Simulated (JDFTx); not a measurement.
## I: geometry relaxation (part 1 of 3)

I (Fmmm, 1 atom in the cell), computed with Kohn-Sham DFT of a periodic cell, TPSS, SG15-PBE-1.2 (JDFTx 1.7.0 (patched build)).

The structure derives from a Materials Project entry. The run did not end well.

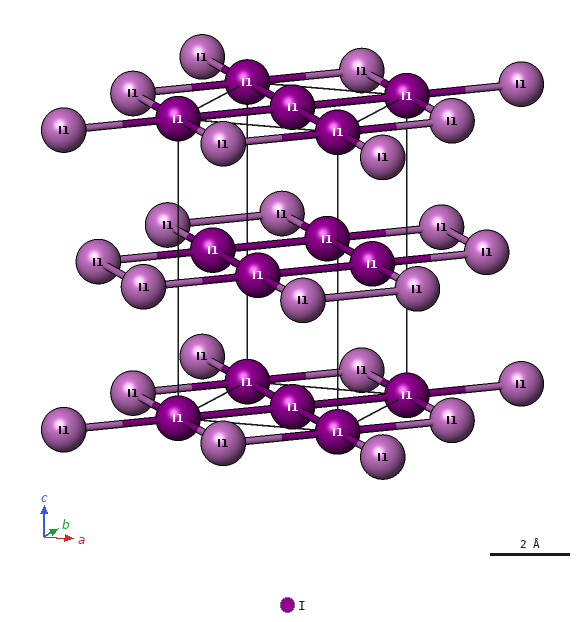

Figure 1. The starting structure (ball-and-stick view of the cell 4 times as large as that of the calculation, set on its symmetry axes, seen slightly off an axis; neighbours outside the cell are drawn fainter; atoms are numbered from 1 in the order of the input). Near neighbours in the crystal (not all of them lie inside the picture): I has 4 I at 3.23 Å.

### Input
```
lattice \
    0.0000000000     4.1427435300     4.1427435300 \
    4.4703369572     0.0000000000     4.4703369572 \
    7.3885270413     7.3885270413     0.0000000000
coords-type Lattice
ion I      0.0000000000     0.0000000000     0.0000000000 1

ion-species pseudo/I.upf
elec-cutoff 40
elec-ex-corr mgga-TPSS
kpoint-folding 3 3 3
elec-smearing Fermi 0.0018374661
elec-n-bands 14
electronic-SCF nIterations 100 energyDiffThreshold 1e-09
electronic-minimize nIterations 30 energyDiffThreshold 1e-7
forces-output-coords Cartesian
lattice-minimize nIterations 40 energyDiffThreshold 1e-6

dump-name run.$VAR
dump End Ecomponents EigStats BandEigs Kpoints Forces Stress
```

Hardware: 1 thread of Intel Xeon (Granite Rapids), 32 GiB of memory available, shared host.

Launch command:
```bash
jdftx -c 1 -i I.in -o I.out
```

### Output
```
*************** JDFTx 1.7.0 (patched build) ***************

Input parsed successfully to the following command list (including defaults):
[... the input with its defaults ...]

---------- Setting up symmetries ----------

Non-trivial transmission matrix:
[   1   0   0  ]
[  -1   1   0  ]
[   0   0   1  ]
with reduced lattice vectors:
[     -4.142744      4.142744      4.142744  ]
[      4.470337      0.000000      4.470337  ]
[      0.000000      7.388527      0.000000  ]

Found 8 point-group symmetries of the bravais lattice
Found 8 space-group symmetries with basis
Applied RMS atom displacement 0 bohrs to make symmetries exact.

---------- Initializing the Grid ----------
R =
[            0      4.14274      4.14274  ]
[      4.47034            0      4.47034  ]
[      7.38853      7.38853            0  ]
unit cell volume = 273.663
G =
[  -0.758336   0.702764   0.425199  ]
[   0.758336  -0.702764   0.425199  ]
[   0.758336   0.702764  -0.425199  ]
Minimum fftbox size, Smin = [  52  52  36  ]
Chosen fftbox size, S = [  54  54  54  ]

---------- Exchange Correlation functional ----------
Initalized TPSS mGGA exchange.
Initalized TPSS mGGA correlation.

---------- Setting up pseudopotentials ----------
Width of ionic core gaussian charges (only for fluid interactions / plotting) set to 0

Reading pseudopotential file 'pseudo/I.upf':
  'I' pseudopotential, 'PBE' functional
  Generated using ONCVPSP code by D. R. Hamann
  17 valence electrons, 0 orbitals, 6 projectors, 602 radial grid points, with lMax = 2
  Core radius for overlap checks: 2.82 bohrs.

Initialized 1 species with 1 total atoms.

Folded 1 k-points by 3x3x3 to 27 k-points.

---------- Setting up k-points, bands, fillings ----------
Reduced to 8 k-points under symmetry.
Computing the number of bands and number of electrons
Calculating initial fillings.
nElectrons:  17.000000   nBands: 14   nStates: 8

----- Setting up reduced wavefunction bases (one per k-point) -----
average nbasis = 3306.926 , ideal nbasis = 3306.741

---------- Setting up ewald sum ----------
Optimum gaussian width for ewald sums = 2.614105 bohr.
Real space sum over 2197 unit cells with max indices [  6  6  6  ]
Reciprocal space sum over 1859 terms with max indices [  6  6  5  ]

---------- Allocating electronic variables ----------
Initializing wave functions:  (No orbitals for LCAO)  bandwidth-limited random numbers

--------- Lattice Minimization ---------

Setting the auxilliary hamiltonian equal to the subspace hamiltonian.

-------- Electronic minimization -----------
Will mix electronic and kinetic density at each iteration.
	FillingsUpdate:  mu: +1.195009813  nElectrons: 17.000000
	FillingsUpdate:  mu: -2.091965474  nElectrons: 17.000000
SCF: Cycle:  0   F: -86.513360766511454   dF: -3.179e+01   |Residual|: 4.990e+00   |deigs|: 2.398e+00
	FillingsUpdate:  mu: -1.339484522  nElectrons: 17.000000
SCF: Cycle:  1   F: -93.631060806570403   dF: -7.118e+00   |Residual|: 8.580e+00   |deigs|: 5.847e-01
	FillingsUpdate:  mu: -1.787095751  nElectrons: 17.000000
SCF: Cycle:  2   F: -90.813760308375507   dF: +2.817e+00   |Residual|: 1.511e+01   |deigs|: 5.862e-01
	FillingsUpdate:  mu: -0.235744100  nElectrons: 17.000000
SCF: Cycle:  3   F: -96.624752221592175   dF: -5.811e+00   |Residual|: 8.613e+00   |deigs|: 1.603e+00
	FillingsUpdate:  mu: +0.518522216  nElectrons: 17.000000
SCF: Cycle:  4   F: -98.580258064901457   dF: -1.956e+00   |Residual|: 2.553e+00   |deigs|: 1.076e+00
	FillingsUpdate:  mu: -0.129678212  nElectrons: 17.000000
SCF: Cycle:  5   F: -98.005768504478809   dF: +5.745e-01   |Residual|: 5.404e+00   |deigs|: 9.166e-01
	FillingsUpdate:  mu: +0.087028924  nElectrons: 17.000000
SCF: Cycle:  6   F: -98.879113046938883   dF: -8.733e-01   |Residual|: 2.396e+00   |deigs|: 2.812e-01
	FillingsUpdate:  mu: +0.219680782  nElectrons: 17.000000
SCF: Cycle:  7   F: -99.172817953164497   dF: -2.937e-01   |Residual|: 1.208e+00   |deigs|: 1.789e-01
	FillingsUpdate:  mu: +0.224464635  nElectrons: 17.000000
SCF: Cycle:  8   F: -99.188030360420214   dF: -1.521e-02   |Residual|: 1.016e+00   |deigs|: 9.208e-03
	FillingsUpdate:  mu: +0.281821413  nElectrons: 17.000000
SCF: Cycle:  9   F: -99.233547848632540   dF: -4.552e-02   |Residual|: 2.227e-01   |deigs|: 8.545e-02
	FillingsUpdate:  mu: +0.289997911  nElectrons: 17.000000
SCF: Cycle: 10   F: -99.235262700377447   dF: -1.715e-03   |Residual|: 8.531e-02   |deigs|: 1.410e-02
	FillingsUpdate:  mu: +0.290016626  nElectrons: 17.000000
SCF: Cycle: 11   F: -99.235363997456560   dF: -1.013e-04   |Residual|: 3.489e-03   |deigs|: 2.503e-03
	FillingsUpdate:  mu: +0.289740972  nElectrons: 17.000000
SCF: Cycle: 12   F: -99.235370335161591   dF: -6.338e-06   |Residual|: 4.171e-03   |deigs|: 4.274e-04
	FillingsUpdate:  mu: +0.289146063  nElectrons: 17.000000
SCF: Cycle: 13   F: -99.235375095200226   dF: -4.760e-06   |Residual|: 2.035e-03   |deigs|: 7.187e-04
	FillingsUpdate:  mu: +0.288834526  nElectrons: 17.000000
SCF: Cycle: 14   F: -99.235376138486842   dF: -1.043e-06   |Residual|: 4.079e-04   |deigs|: 4.876e-04
	FillingsUpdate:  mu: +0.288828338  nElectrons: 17.000000
SCF: Cycle: 15   F: -99.235376208128656   dF: -6.964e-08   |Residual|: 1.858e-04   |deigs|: 1.131e-04
	FillingsUpdate:  mu: +0.288795156  nElectrons: 17.000000
SCF: Cycle: 16   F: -99.235376226756955   dF: -1.863e-08   |Residual|: 1.146e-04   |deigs|: 1.328e-04
	FillingsUpdate:  mu: +0.288800477  nElectrons: 17.000000
SCF: Cycle: 17   F: -99.235376229066844   dF: -2.310e-09   |Residual|: 4.376e-05   |deigs|: 1.072e-04
	FillingsUpdate:  mu: +0.288796035  nElectrons: 17.000000
SCF: Cycle: 18   F: -99.235376230143714   dF: -1.077e-09   |Residual|: 2.060e-05   |deigs|: 1.212e-04
	FillingsUpdate:  mu: +0.288798241  nElectrons: 17.000000
SCF: Cycle: 19   F: -99.235376230387260   dF: -2.435e-10   |Residual|: 1.141e-05   |deigs|: 1.599e-04
	FillingsUpdate:  mu: +0.288797830  nElectrons: 17.000000
SCF: Cycle: 20   F: -99.235376230462208   dF: -7.495e-11   |Residual|: 3.103e-06   |deigs|: 2.108e-04
SCF: Converged (|Delta E|<1.000000e-09 for 2 iters).

Setting wave functions to eigenvectors of Hamiltonian
# Lattice vectors:
R =
[            0      4.14274      4.14274  ]
[      4.47034            0      4.47034  ]
[      7.38853      7.38853            0  ]
unit cell volume = 273.663

# Strain tensor in Cartesian coordinates:
[            0            0            0  ]
[            0            0            0  ]
[            0            0            0  ]

# Stress tensor in Cartesian coordinates [Eh/a0^3]:
[  3.42207e-05            0            0  ]
[            0  0.000102541            0  ]
[            0            0 -3.13028e-05  ]

# Ionic positions in lattice coordinates:
ion I   0.000000000000000   0.000000000000000   0.000000000000000 1

# Forces in Cartesian coordinates:
force I  -0.000000000000000   0.000000000000000   0.000000000000000 1

# Energy components:
   Eewald =      -62.5273996890927464
       EH =       26.1826652842151937
     Eloc =      -77.0766633426092511
      Enl =      -18.9709504890256397
      Exc =       -9.6883202877647268
       KE =       42.8455355023202884
-------------------------------------
     Etot =      -99.2351330219568837
       TS =        0.0002432085053286
-------------------------------------
        F =      -99.2353762304622080

LatticeMinimize: Iter:   0  F: -99.235376230462208  |grad|_K:  4.744e-03

-------- Electronic minimization -----------
Will mix electronic and kinetic density at each iteration.
	FillingsUpdate:  mu: +0.288797830  nElectrons: 17.000000
	FillingsUpdate:  mu: +0.289271268  nElectrons: 17.000000
SCF: Cycle:  0   F: -99.235395167979647   dF: -3.867e-05   |Residual|: 1.244e-02   |deigs|: 5.169e-04
	FillingsUpdate:  mu: +0.289246028  nElectrons: 17.000000
SCF: Cycle:  1   F: -99.235397616253906   dF: -2.448e-06   |Residual|: 6.692e-03   |deigs|: 5.467e-04
	FillingsUpdate:  mu: +0.289266873  nElectrons: 17.000000
SCF: Cycle:  2   F: -99.235398367363686   dF: -7.511e-07   |Residual|: 1.199e-03   |deigs|: 4.708e-04
	FillingsUpdate:  mu: +0.289296884  nElectrons: 17.000000
SCF: Cycle:  3   F: -99.235398487421563   dF: -1.201e-07   |Residual|: 6.437e-04   |deigs|: 2.810e-04
	FillingsUpdate:  mu: +0.289312749  nElectrons: 17.000000
SCF: Cycle:  4   F: -99.235398501860885   dF: -1.444e-08   |Residual|: 1.103e-04   |deigs|: 1.826e-04
	FillingsUpdate:  mu: +0.289307722  nElectrons: 17.000000
SCF: Cycle:  5   F: -99.235398504444163   dF: -2.583e-09   |Residual|: 5.917e-05   |deigs|: 1.463e-04
	FillingsUpdate:  mu: +0.289303815  nElectrons: 17.000000
SCF: Cycle:  6   F: -99.235398505077953   dF: -6.338e-10   |Residual|: 3.165e-05   |deigs|: 1.415e-04
	FillingsUpdate:  mu: +0.289304467  nElectrons: 17.000000
SCF: Cycle:  7   F: -99.235398505230009   dF: -1.521e-10   |Residual|: 1.175e-05   |deigs|: 1.362e-04
SCF: Converged (|Delta E|<1.000000e-09 for 2 iters).

Setting wave functions to eigenvectors of Hamiltonian
LatticeMinimize: 	Wolfe criterion not satisfied: alpha: 1  (E-E0)/|gdotd0|: -0.989846  gdotd/gdotd0: 0.979453 (taking cubic step)

-------- Electronic minimization -----------
Will mix electronic and kinetic density at each iteration.
	FillingsUpdate:  mu: +0.289304467  nElectrons: 17.000000
	FillingsUpdate:  mu: +0.290256430  nElectrons: 17.000000
SCF: Cycle:  0   F: -99.235428377508583   dF: -1.549e-04   |Residual|: 2.486e-02   |deigs|: 2.784e-04
	FillingsUpdate:  mu: +0.290204193  nElectrons: 17.000000
SCF: Cycle:  1   F: -99.235438128172675   dF: -9.751e-06   |Residual|: 1.340e-02   |deigs|: 8.344e-04
	FillingsUpdate:  mu: +0.290244145  nElectrons: 17.000000
SCF: Cycle:  2   F: -99.235441124294397   dF: -2.996e-06   |Residual|: 2.420e-03   |deigs|: 7.589e-04
	FillingsUpdate:  mu: +0.290303900  nElectrons: 17.000000
SCF: Cycle:  3   F: -99.235441611422971   dF: -4.871e-07   |Residual|: 1.276e-03   |deigs|: 2.870e-04
	FillingsUpdate:  mu: +0.290336481  nElectrons: 17.000000
SCF: Cycle:  4   F: -99.235441668208836   dF: -5.679e-08   |Residual|: 2.253e-04   |deigs|: 4.399e-05
	FillingsUpdate:  mu: +0.290326319  nElectrons: 17.000000
SCF: Cycle:  5   F: -99.235441678645515   dF: -1.044e-08   |Residual|: 1.194e-04   |deigs|: 3.161e-05
	FillingsUpdate:  mu: +0.290318436  nElectrons: 17.000000
SCF: Cycle:  6   F: -99.235441681274111   dF: -2.629e-09   |Residual|: 6.313e-05   |deigs|: 2.967e-05
	FillingsUpdate:  mu: +0.290319648  nElectrons: 17.000000
SCF: Cycle:  7   F: -99.235441681876196   dF: -6.021e-10   |Residual|: 2.609e-05   |deigs|: 2.434e-05
	FillingsUpdate:  mu: +0.290319929  nElectrons: 17.000000
SCF: Cycle:  8   F: -99.235441682018234   dF: -1.420e-10   |Residual|: 1.297e-05   |deigs|: 1.870e-05
SCF: Converged (|Delta E|<1.000000e-09 for 2 iters).

Setting wave functions to eigenvectors of Hamiltonian
LatticeMinimize: 	Wolfe criterion not satisfied: alpha: 3  (E-E0)/|gdotd0|: -2.90853  gdotd/gdotd0: 0.938289 (taking cubic step)

-------- Electronic minimization -----------
Will mix electronic and kinetic density at each iteration.
	FillingsUpdate:  mu: +0.290319929  nElectrons: 17.000000
	FillingsUpdate:  mu: +0.292246632  nElectrons: 17.000000
SCF: Cycle:  0   F: -99.235468706020015   dF: -6.201e-04   |Residual|: 4.980e-02   |deigs|: 6.752e-05
	FillingsUpdate:  mu: +0.292132123  nElectrons: 17.000000
SCF: Cycle:  1   F: -99.235508477711278   dF: -3.977e-05   |Residual|: 2.682e-02   |deigs|: 1.649e-03
	FillingsUpdate:  mu: +0.292203431  nElectrons: 17.000000
SCF: Cycle:  2   F: -99.235520803445809   dF: -1.233e-05   |Residual|: 5.016e-03   |deigs|: 1.509e-03
	FillingsUpdate:  mu: +0.292306422  nElectrons: 17.000000
SCF: Cycle:  3   F: -99.235522298794493   dF: -1.495e-06   |Residual|: 2.545e-03   |deigs|: 5.421e-04
	FillingsUpdate:  mu: +0.292385468  nElectrons: 17.000000
SCF: Cycle:  4   F: -99.235522443479297   dF: -1.447e-07   |Residual|: 5.574e-04   |deigs|: 4.682e-05
	FillingsUpdate:  mu: +0.292364353  nElectrons: 17.000000
SCF: Cycle:  5   F: -99.235522476496570   dF: -3.302e-08   |Residual|: 2.555e-04   |deigs|: 4.770e-05
	FillingsUpdate:  mu: +0.292356554  nElectrons: 17.000000
SCF: Cycle:  6   F: -99.235522484443862   dF: -7.947e-09   |Residual|: 1.053e-04   |deigs|: 2.756e-05
	FillingsUpdate:  mu: +0.292357873  nElectrons: 17.000000
SCF: Cycle:  7   F: -99.235522485852002   dF: -1.408e-09   |Residual|: 4.940e-05   |deigs|: 1.481e-05
	FillingsUpdate:  mu: +0.292357969  nElectrons: 17.000000
SCF: Cycle:  8   F: -99.235522486242004   dF: -3.900e-10   |Residual|: 9.560e-06   |deigs|: 1.005e-05
	FillingsUpdate:  mu: +0.292358592  nElectrons: 17.000000
SCF: Cycle:  9   F: -99.235522486329629   dF: -8.762e-11   |Residual|: 5.861e-06   |deigs|: 1.208e-05
SCF: Converged (|Delta E|<1.000000e-09 for 2 iters).

Setting wave functions to eigenvectors of Hamiltonian
# Lattice vectors:
R =
[            0       4.1363       4.1363  ]
[      4.44953            0      4.44953  ]
[      7.39904      7.39904            0  ]
unit cell volume = 272.353

# Strain tensor in Cartesian coordinates:
[  -0.00155453            0            0  ]
[            0  -0.00465395            0  ]
[            0            0   0.00142319  ]

# Stress tensor in Cartesian coordinates [Eh/a0^3]:
[  2.49535e-05            0            0  ]
[            0  8.84125e-05            0  ]
[            0            0 -3.07206e-05  ]

# Ionic positions in lattice coordinates:
ion I   0.000000000000000   0.000000000000000   0.000000000000000 1

# Forces in Cartesian coordinates:
force I  -0.000000000000000   0.000000000000000  -0.000000000000000 1

# Energy components:
   Eewald =      -62.5801816648401257
       EH =       26.1667473515979054
     Eloc =      -77.0101200032652713
      Enl =      -18.9702225277248289
      Exc =       -9.6899688692704373
       KE =       42.8484697484843835
-------------------------------------
     Etot =      -99.2352759650183884
       TS =        0.0002465213112432
-------------------------------------
        F =      -99.2355224863296286

LatticeMinimize: Iter:   1  F: -99.235522486329629  |grad|_K:  4.064e-03  alpha:  7.000e+00  linmin: -9.982e-01
```
